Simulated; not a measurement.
**A series of single points on ZrO2**

System: ZrO2 (6 atoms in the cell).
Method: DFT r2SCAN, scalar-relativistic, plane waves, PAW, no spin polarisation.

The 6 runs differ only in the geometry, by a shift of atoms along one path in a fixed cell. The shift s is measured from run 4: O3 moves along the Cartesian direction (0.00, 0.00, −1.00), and O6 with it in fixed proportion. The structure derives from a Materials Project entry.

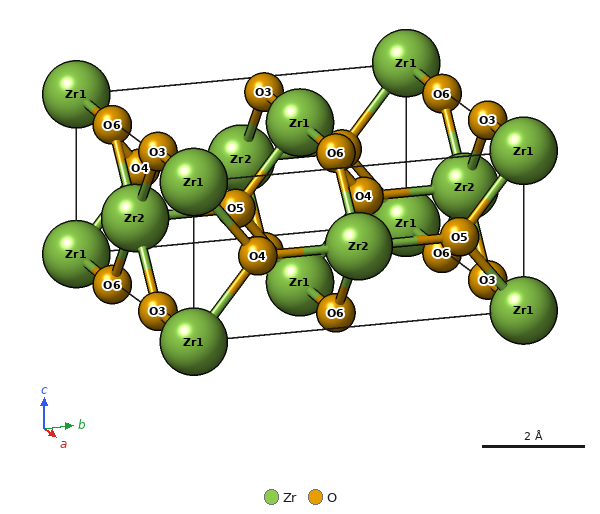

Figure 1. The structure of run 4 (ball-and-stick view of the cell 2 times as large as that of the calculation, set on its symmetry axes, seen slightly off an axis; atoms are numbered from 1 in the order of the input). An atom can appear more than once, as a periodic image.

**Input of run 4**
```yaml
crystal:
  lattice:
    - [4.8676510001, 0.0, 0.0]
    - [0.0, 4.8676510001, 0.0]
    - [0.0, 0.0, 3.2570304809]
  atoms:
    - { symbol: Zr, position: [0.0, 0.0, 0.0] }
    - { symbol: Zr, position: [0.5, 0.5, 0.5] }
    - { symbol: O, position: [0.6942437747, 0.3057562253, 0.0230271103] }
    - { symbol: O, position: [0.1942437747, 0.1942437747, 0.5] }
    - { symbol: O, position: [0.8057562253, 0.8057562253, 0.5] }
    - { symbol: O, position: [0.3057562253, 0.6942437747, -0.0230271103] }
basis:
  ecutwfc: 500
kpoints:
  mp_grid: { grid: [6, 6, 8] }
hamiltonian:
  xc: r2scan
scf:
  occupations: { method: gaussian, width: 0.05 }
output:
  forces: true
  stress: true
  eigenvalues: true
```

Command:
```bash
dft run input.yaml --threads 2 --pin off --max-ram 5120MiB --backend cpu --events-out ev --progress --plain --runs-dir out
```

Lattice vectors (Å) and fractional positions of run 4:
```
   4.867651    0.000000    0.000000
   0.000000    4.867651    0.000000
   0.000000    0.000000    3.257030
Zr  0.000000  0.000000  0.000000
Zr  0.500000  0.500000  0.500000
O   0.694244  0.305756  0.023027
O   0.194244  0.194244  0.500000
O   0.805756  0.805756  0.500000
O   0.305756  0.694244 -0.023027
```

Run 3 differs from it as follows:
```diff
-    - { symbol: O, position: [0.6942437747, 0.3057562253, 0.0230271103] }
+    - { symbol: O, position: [0.6942437747, 0.3057562253, 0.0383785171] }
-    - { symbol: O, position: [0.3057562253, 0.6942437747, -0.0230271103] }
+    - { symbol: O, position: [0.3057562253, 0.6942437747, -0.0383785171] }
```

**Results, with one run withheld**

```csv
run,shift s of O3 (Å),"free energy per atom, from the lowest run given (meV)",pressure (GPa),gap on the mesh (eV),force along the path (eV/Å)
1,−0.1000,59.10,2.73,4.13,4.520
2,−0.0750,41.73,2.01,4.13,3.822
3,−0.0500,?,?,?,?
4,0.0000,6.42,0.52,4.13,1.855
5,0.0250,0.00,0.24,4.13,1.230
6,0.1750,15.48,0.90,4.13,−2.493
```

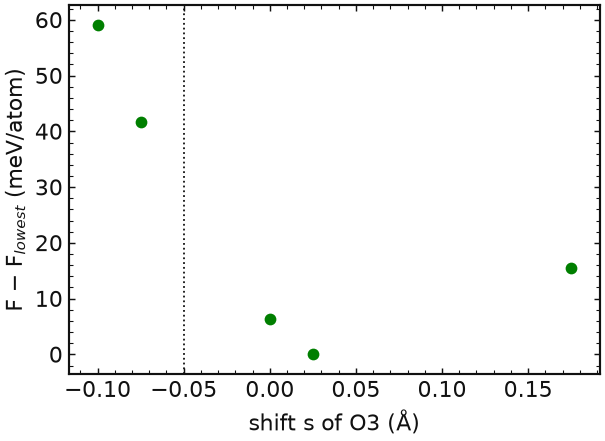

Figure 2. Free energy per atom of the runs given; the dotted line marks run 3.

Estimate the energy of run 3 from the others.

A cubic polynomial in the coordinate, fitted to the 5 runs given, misses them by at most 0.03 meV per atom. With x = s − 0.0050, it reads F = 4.906 − 286.86 x + 2133.3 x² − 470.55 x³ (meV per atom). At run 3 it gives 27.21 meV per atom, and the run itself gives 27.22. The slope of the fit gives a force −dF/ds of 3.155 eV/Å along the path (summed over the atoms that move), and the printed forces give 3.147 eV/Å. The fit has its minimum at s = 0.0738 Å.

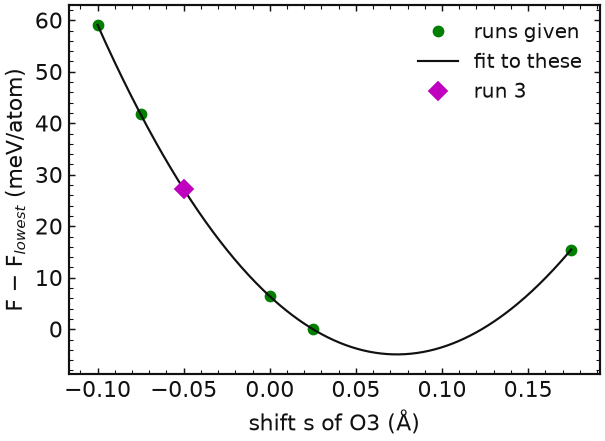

Figure 3. The fit and the withheld run.

**Output, shortened to warnings, some set-up lines, iterations and results (run 3)**
```
Basis set: ecut = 500 eV, 1947 PW (Γ), exchange–correlation on 144×144×96 points (64 copies of the dense FFT grid, shifted against one another)
Symmetry: 4 space group operations
k-points: 89 of 288
Initial density: superposition of atomic densities (neutral atoms: chi_scale 0, normalization atom), corrected by the library's trained network
[...]
SCF iter   1: F=—  HF=-10675.833436 eV  |F-HF|=—  |Δ(HF+E_count)|=         —  Δρ=1.46e-2  dr2=2.12e-1  dr2_τ=3.69e-1  ethr=1.77e-3  ⟨swp⟩=5.9  Hψ=10413  notcnv=0
SCF iter   2: F=—  HF=-10675.892843 eV  |F-HF|=—  |Δ(HF+E_count)|=   5.94e-2  Δρ=6.64e-3  dr2=1.58e-2  dr2_τ=8.55e-3  ethr=4.42e-4  ⟨swp⟩=2.0  Hψ=5109  notcnv=0  defer=115
SCF iter   3: F=—  HF=-10675.891025 eV  |F-HF|=—  |Δ(HF+E_count)|=   1.82e-3  Δρ=2.77e-3  dr2=3.85e-3  dr2_τ=4.38e-4  ethr=3.29e-5  ⟨swp⟩=2.7  Hψ=4941  notcnv=0  defer=26
SCF iter   4: F=—  HF=-10675.890556 eV  |F-HF|=—  |Δ(HF+E_count)|=   4.68e-4  Δρ=4.36e-4  dr2=9.12e-5  dr2_τ=1.52e-5  ethr=8.02e-6  ⟨swp⟩=2.0  Hψ=4057  notcnv=0  defer=26
SCF iter   5: F=—  HF=-10675.890599 eV  |F-HF|=—  |Δ(HF+E_count)|=   4.28e-5  Δρ=1.23e-4  dr2=1.11e-5  dr2_τ=8.69e-7  ethr=1.90e-7  ⟨swp⟩=2.2  Hψ=4350  notcnv=0  defer=26
SCF iter   6: F=—  HF=-10675.890600 eV  |F-HF|=—  |Δ(HF+E_count)|=   3.60e-7  Δρ=6.68e-5  dr2=2.81e-6  dr2_τ=3.65e-7  ethr=2.32e-8  ⟨swp⟩=2.0  Hψ=3944  notcnv=0  defer=26
SCF iter   7: F=—  HF=-10675.890599 eV  |F-HF|=—  |Δ(HF+E_count)|=   4.90e-7  Δρ=2.17e-5  dr2=3.78e-7  dr2_τ=2.58e-8  ethr=5.84e-9  ⟨swp⟩=2.0  Hψ=3951  notcnv=0  defer=26
SCF iter   8: F=-10675.890599 eV  HF=-10675.890599 eV  |F-HF|=3.73e-10  |Δ(HF+E_count)|=   3.47e-8  Δρ=2.99e-6  dr2=6.21e-9  dr2_τ=8.37e-10  ethr=2.08e-10  ⟨swp⟩=6.2  Hψ=9352 …
SCF 1 converged in 8 iterations: F = -10675.890599 eV  dr2 = 6.21e-9
SCF converged after 8 iterations
Free energy (F): -10675.890599 eV
Harris-Foulkes:  -10675.890599 eV  (|F-HF|=3.73e-10)
Internal energy: -10675.890599 eV  (E = F + TS)
E sigma→0 (E₀):  -10675.890599 eV
Fermi energy:    10.729524 eV
--- Per-component energies (eV) ---
  E_band       = -292.615777
  E_kinetic    = 1376.034135
  E_local      = -2780.568315  (includes V_loc(G=0)·N_el)
  E_nonlocal   = 338.498897
  E_hartree    = 938.773215
  E_xc         = -609.544108
  E_vxc        = -851.241083  (∫ρ·V_xc dr)
  E_paw        = -6578.951269  (= ΣΔE_a)
  E_vpaw       = -305.292769  (= ΣTr[D̂ρ^β])
  E_aug_tail   = 0.004021  (compensation charges beyond the density's cutoff)
  E_vtau       = 52.402145  (kinetic-family band-sum trace: ∫τ·v_τ [+ j·A + Jᵃ·Aᵃ] dr)
  E_ewald      = -3359.679929
  E_core_change = -0.457247  (= ΣΔE_core)
  E_smearing   = -0.000000  (= −TS)
  E_closure    = -0.000000  (closes the sum)
  Σ components = -10675.890599   (vs F -10675.890599, Δ=0.00e0)
--- Forces (eV/Å), atoms counted from 1 ---
  atom   1  Zr    -0.00000000    -0.00000000     0.00000000
  atom   2  Zr     0.00000000     0.00000000     0.00000000
  atom   3  O      0.25572576    -0.25572576    -1.57366969
  atom   4  O     -0.02823766    -0.02823766     0.00000000
  atom   5  O      0.02823766     0.02823766     0.00000000
  atom   6  O     -0.25572576     0.25572576     1.57366969
  max |Σ_I F_I| component: 2.22e-16 eV/Å
--- Stress (GPa, compression-positive) ---
        1.284580      -0.870365      -3.697167
       -0.870365       1.284580       3.697167
       -3.697168       3.697168       1.630228
  P = ⅓ Tr σ = 1.3998 GPa (13.998 kbar)
```

Time and hardware: 6 timed runs behind this (r2SCAN single point; inputs of 6 atoms) took 11 s of wall time each, on 2 threads of Arm Neoverse V2. The hosts were shared, so the times are rough. The program was a development build.
